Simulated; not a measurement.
```cif
data_structure
_symmetry_space_group_name_H-M 'P 1'
_symmetry_Int_Tables_number 1
_cell_length_a 5.5051
_cell_length_b 5.5051
_cell_length_c 5.5051
_cell_angle_alpha 90.000
_cell_angle_beta 90.000
_cell_angle_gamma 90.000
_cell_volume 166.84
loop_
_atom_site_label
_atom_site_type_symbol
_atom_site_fract_x
_atom_site_fract_y
_atom_site_fract_z
_atom_site_occupancy
Ga1 Ga 0.50000 0.50000 0.00000 1
Ga2 Ga 0.00000 0.50000 0.50000 1
Ga3 Ga 0.00000 0.00000 0.00000 1
Ga4 Ga 0.50000 0.00000 0.50000 1
P1 P 0.25000 0.75000 0.25000 1
P2 P 0.75000 0.75000 0.75000 1
P3 P 0.75000 0.25000 0.25000 1
P4 P 0.25000 0.25000 0.75000 1
```

Space group F-43m; a cell that goes back to a database of computed crystals (as listed there, or changed since), not necessarily the ambient phase.

Theory: DFT PBE, scalar-relativistic, plane waves, PAW.

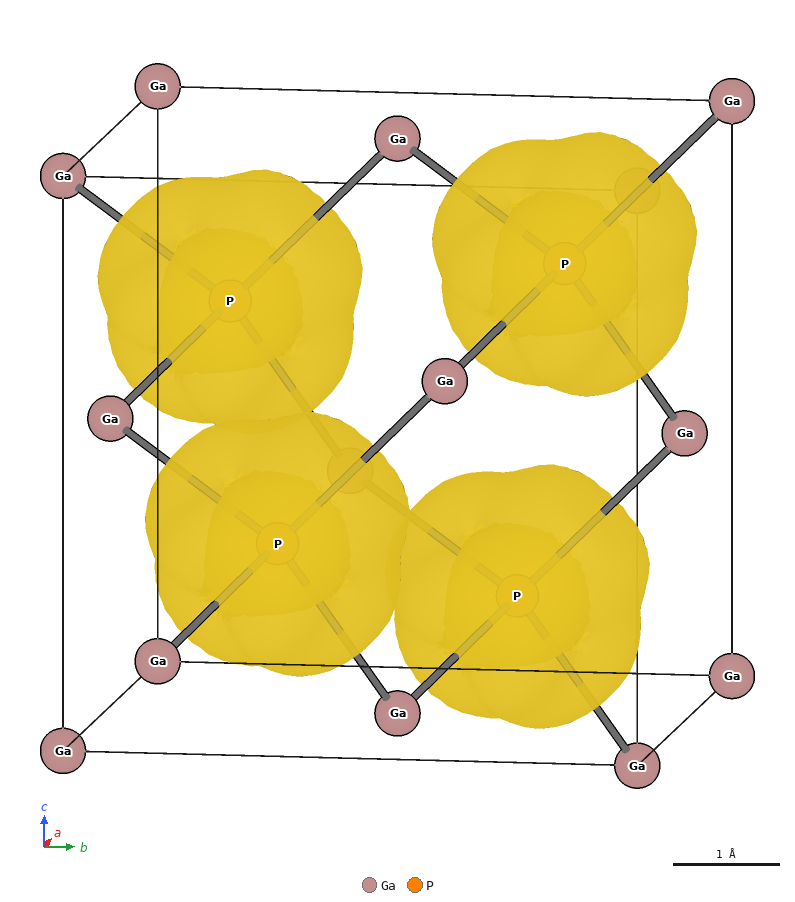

GaP. Isosurface of the ELF at 0.7 (yellow), seen at an oblique angle. Only the valence region is drawn (cores and ρ < 0.01 e/Å³ removed). Sticks mark near contacts.

In a PAW calculation such maps are meaningful between the atoms, not at the nuclei.

Q: Where are the electrons localised?

A: The surface consists of four regions on P in which the atom's valence shell and bonds are merged, counted in one cell of 8 atoms. Any copies at cell faces, edges or corners count once.

Values along some short contacts:
Ga–P (2.38 Å): the ELF peaks at about 0.90 in the valence shell of P, 0.9 Å from its nucleus, and is about 0.75 at the midpoint.

Cost: the PBE cell relaxation behind this (2 atoms in its input) took 1.6 s on 8 threads of Arm Neoverse V1, with a peak memory of 0.37 GiB. Command: `dft run input.yaml --threads 8 --pin off --max-ram 16384MiB --backend cpu --events-out ev --progress --plain --runs-dir out`. The host was shared, so the time is rough. The program was a development build.
